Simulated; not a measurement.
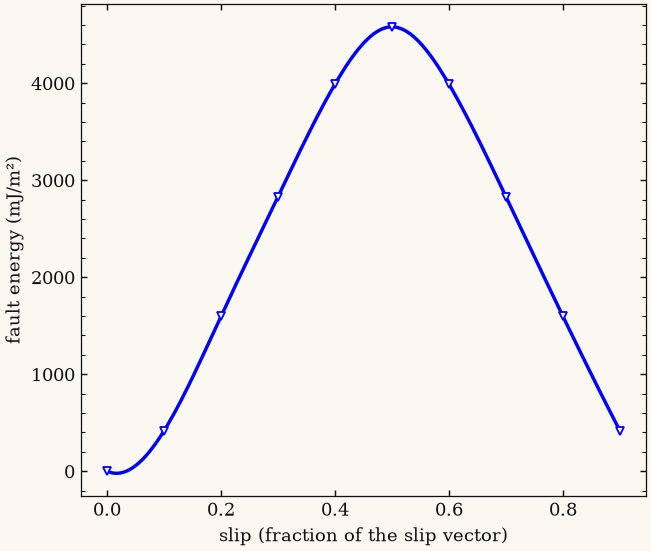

The plot gives the computed fault energy against slip for TaSi₂, space group P6_222 (No. 180).

The given structure:
```xyz
18
Lattice="-4.8057 0.0000 0.0000 -2.4029 -4.1619 0.0000 0.0000 0.0000 13.1947" Properties=species:S:1:pos:R:3 pbc="T T T"
Ta   -4.8057   -4.1619    1.0998
Ta   -4.8057   -4.1619    7.6971
Ta   -1.2014   -2.0809    3.2989
Ta   -1.2014   -2.0809    9.8962
Ta   -3.6043   -2.0809   12.0954
Ta   -3.6043   -2.0809    5.4980
Si   -2.4029   -2.8390    1.0998
Si   -2.4029   -2.8390    7.6971
Si   -3.5484   -3.5005    3.2989
Si   -3.5484   -3.5005    9.8962
Si   -1.1456   -0.6614   12.0954
Si   -1.1456   -0.6614    5.4980
Si   -4.8057   -1.3228    1.0998
Si   -4.8057   -1.3228    7.6971
Si   -3.6601   -0.6614    3.2989
Si   -3.6601   -0.6614    9.8962
Si   -6.0630   -3.5005   12.0954
Si   -6.0630   -3.5005    5.4980
```

Method: rigid slide of a crystal across a plane by tilting cell vector c, one fault a cell, unrelaxed, by plane-wave density functional theory with PAW datasets, free energies less that of the undisturbed cell; scalar-relativistic. Level: PBE, no spin polarisation.

- wave cutoff: 420 eV
- k mesh: 9×9×3
- occupations: Gaussian
- smearing width: 0.15 eV
- k shift: (0, 0, 0) (mesh steps)
- start: relaxed
- height of the cut: 0 (fraction of cell vector c)
- slip vector: (0, 1) (multiples of cell vectors a and b)

The points at slip 0.6, 0.7, 0.8 and 0.9 follow from computed ones by symmetry.

From this curve and the settings, what does the calculation give for the shear traction at the same points?

The shear traction goes from 0.00 GPa at slip 0.0 to −17.29 GPa at 0.9, not monotonically, with a high of 29.82 GPa at 0.2 and a low of −29.82 GPa at 0.8.

```tsv
slip (fraction of the slip vector)	shear traction (GPa)
0.0	0.00
0.1	17.29
0.2	29.82
0.3	21.98
0.4	22.16
0.5	0.00
0.6	-22.16
0.7	-21.98
0.8	-29.82
0.9	-17.29
```

Keep in mind: atoms far too close at some points of the scan.

Timing: 6 of the runs behind this (PBE single point; inputs of 18 atoms) took 19 to 55 s of wall time each (median 53 s), on 2 threads of AMD EPYC 7R32 (Zen 2). Launch command: `dft run input.yaml --threads 2 --pin off --max-ram 5120MiB --backend cpu --events-out ev --progress --plain --runs-dir out`. The hosts were shared, so the times are rough. The program was a development build.
